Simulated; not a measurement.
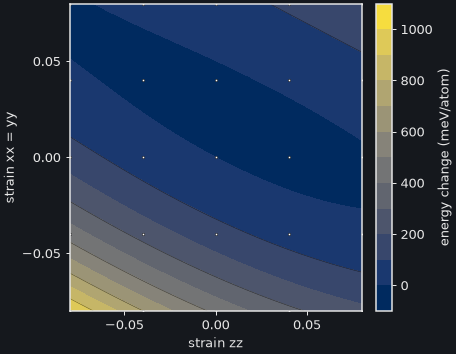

The plot gives the computed map of the energy change over strain zz and strain xx = yy.

How it was computed, with an electronic-structure code: biaxial strain in the xy plane and strain along z of a crystal, fractional coordinates fixed, by plane-wave density functional theory with PAW datasets, free energies less that of the undisturbed cell, pressure positive in compression. Level: PBE, no spin polarisation.

For which of these solids was it computed?
A. Al, Fm-3m (No. 225), 16.6 Å³/atom
B. ZnCu, Pm-3m (No. 221), 12.8 Å³/atom
C. Au, Fm-3m (No. 225), 17.1 Å³/atom

C, Au: energy change from −18 meV/atom to 1012 meV/atom. The others give: Al, energy change from 0 meV/atom to 293 meV/atom; ZnCu, energy change from 0 meV/atom to 442 meV/atom.

For Al, limits of the calculation: reference crystal is not relaxed.

For Au, limits of the calculation: reference crystal is not relaxed.

For ZnCu, limits of the calculation: reference crystal is not relaxed.

Timing: 73 of the runs behind this (PBE single point) needed 1.5 to 18 s of wall time each (median 6.7 s), on one thread of Arm Neoverse V1 or Intel Xeon Platinum 8488C (Sapphire Rapids). The hosts were shared with other jobs. The program was a development build.
